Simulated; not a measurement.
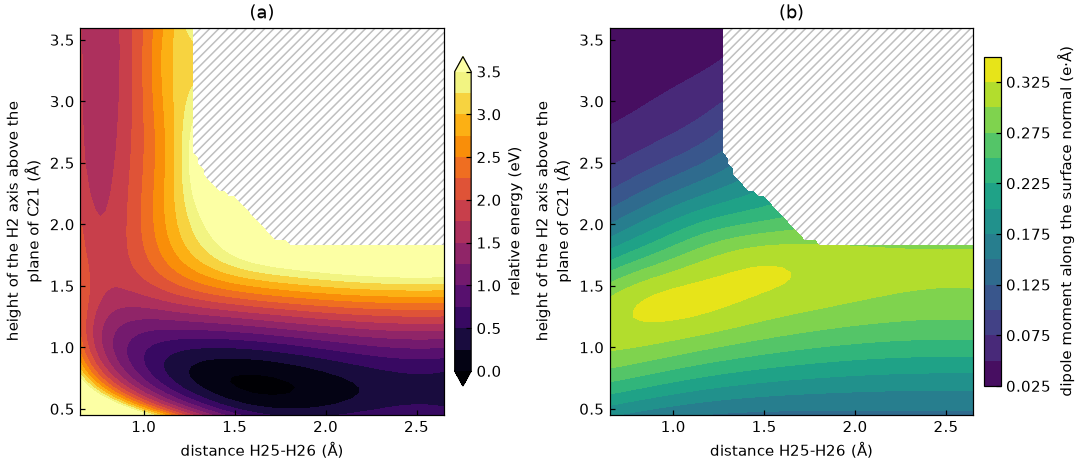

H₂ on a C(100) slab cut from the Fd-3m phase, its upper half relaxed before the scan (24 atoms of substrate and one adsorbate in a 2 × 2 cell). H2 lies flat over one site of a rigid substrate while its bond length and height are varied; it sits over a bridge site, heights counted from the top plane, its axis along the first surface vector. The first coordinate is: distance H25-H26; the second: height of the H2 axis above the plane of C21. The scan uses an 8 × 9 grid. At 15 points there is no value (left out: too close to the surface, or the stretched molecule far from it). Points are written as (first, second). Energies: eV, counted from the lowest grid point. Level of theory: DFT PBE, scalar-relativistic, plane waves, PAW. Settings: cutoff 420 eV, k-mesh 5×5×1, gaussian smearing 0.05 eV, no spin polarisation.

Panel (a) is the energy; panel (b) is the computed dipole moment along the surface normal, in e·Å.

The picture shows filled contours, one colour for all values above the top of the scale, hatched blanks where no value was computed. Between grid points the surface is interpolated.

How does the dipole moment along the surface normal vary over the map, and what is it at the lowest grid point?

Answer. Leaving out the highest fifth of the energies, it runs from 0.04 e·Å at (0.650 Å, 3.60 Å) to 0.33 e·Å at (1.181 Å, 1.41 Å). At the lowest grid point, (1.495 Å, 0.77 Å), it is 0.21 e·Å.

```csv
"second ↓, first →",0.650,0.750,0.919,1.181,1.495,1.849,2.235,2.650
3.60,0.04,0.04,0.04,0.04,–,–,–,–
3.00,0.04,0.05,0.05,0.07,–,–,–,–
2.60,0.06,0.07,0.08,0.11,–,–,–,–
2.05,0.14,0.16,0.18,0.22,0.24,–,–,–
1.73,0.22,0.23,0.26,0.30,0.32,0.31,0.30,0.30
1.41,0.30,0.31,0.33,0.33,0.32,0.31,0.30,0.30
1.09,0.31,0.31,0.31,0.30,0.28,0.26,0.26,0.25
0.77,0.26,0.26,0.24,0.23,0.21,0.20,0.20,0.20
0.45,0.18,0.17,0.16,0.15,0.14,0.14,0.15,0.15
```

PAW datasets: the set soft_1.

The run behind this (26 atoms in its input) took 45 min (wall time) on 2 threads of Arm Neoverse N1. The command was `dft run input.yaml --threads 2 --pin off --max-ram 6144MiB --backend cpu --events-out ev --progress --plain --runs-dir out`. The host was shared, and the program was a development build.
